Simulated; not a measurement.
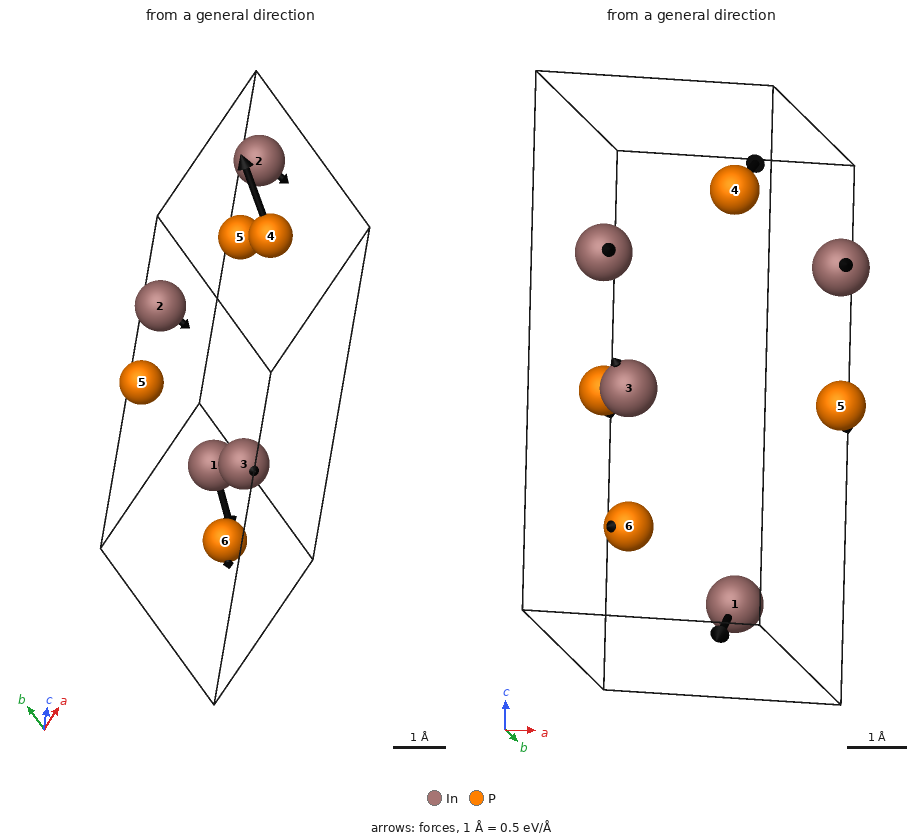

Spheres-only drawing of the structure, looking from two general directions. One simulation cell is framed, with atoms on its boundary repeated. The arrows are the computed forces on the atoms.

System: InP. Method: DFT r2SCAN, scalar-relativistic, plane waves, PAW; 500 eV cutoff, the zone sampled with 8×8×3 points, Gaussian smearing of 0.05 eV, no spin polarisation.

Q: Are the atoms in equilibrium?

A: No. The atoms still feel forces of up to about 0.65 eV/Å, far above a usual threshold of 0.01 to 0.03 eV/Å.

Q: Which atom is pushed hardest?

A: P4, about 0.65 eV/Å.

It goes back to a structure as deposited in the Crystallography Open Database. The cell was then strained or its atoms displaced on purpose. The program was used for an electronic-structure calculation on it.

The r2SCAN single point behind this (6 atoms in its input) took 37 s (wall time) on 2 threads of Intel Xeon Platinum 8488C (Sapphire Rapids), with a peak memory of 0.96 GiB. The host was shared, and the program was a development build.
